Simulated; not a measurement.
Consider HfPt.

```
Hf Pt
1.0
     3.33352    0.00000    0.00000
     0.00000    3.33352    0.00000
     0.00000    0.00000    3.33352
Hf Pt
1 1
Direct
  0.00000 0.00000 0.00000
  0.50000 0.50000 0.50000
```

Space group Pm-3m.

Theory: DFT PBE, scalar-relativistic, plane waves, PAW.

What can the converged valence pseudo-density and electron localisation function tell about the bonding?

Hf–Pt (2.89 Å): ρ is about 0.3 e/Å³ halfway; the ELF is about 0.30 at the midpoint.

Does the calculation give a band gap?

It has no gap at the Fermi level in this calculation.

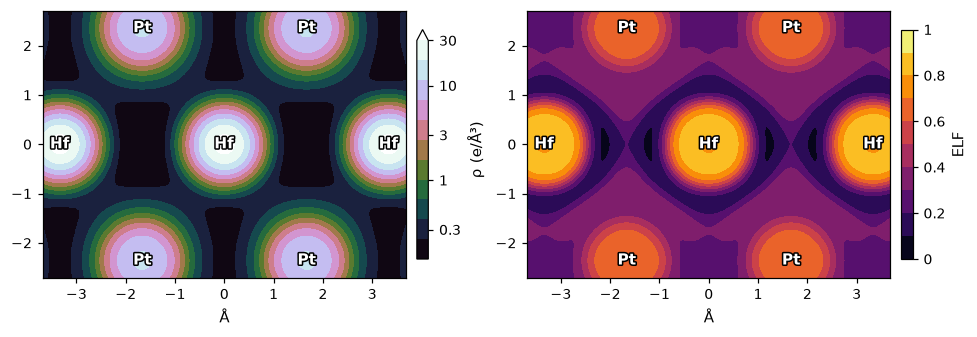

Computed valence pseudo-density and electron localisation function on the (110) plane of the conventional cell, in this order. 

Core electrons are frozen (PAW), and the valence fields are smoothed inside the atomic spheres.

Time and hardware: the PBE cell relaxation behind this (2 atoms in its input) took 5.8 s (wall time) on 2 threads of Arm Neoverse V2, with a peak memory of 0.37 GiB. The host was shared, so the time is rough. The program was a development build.
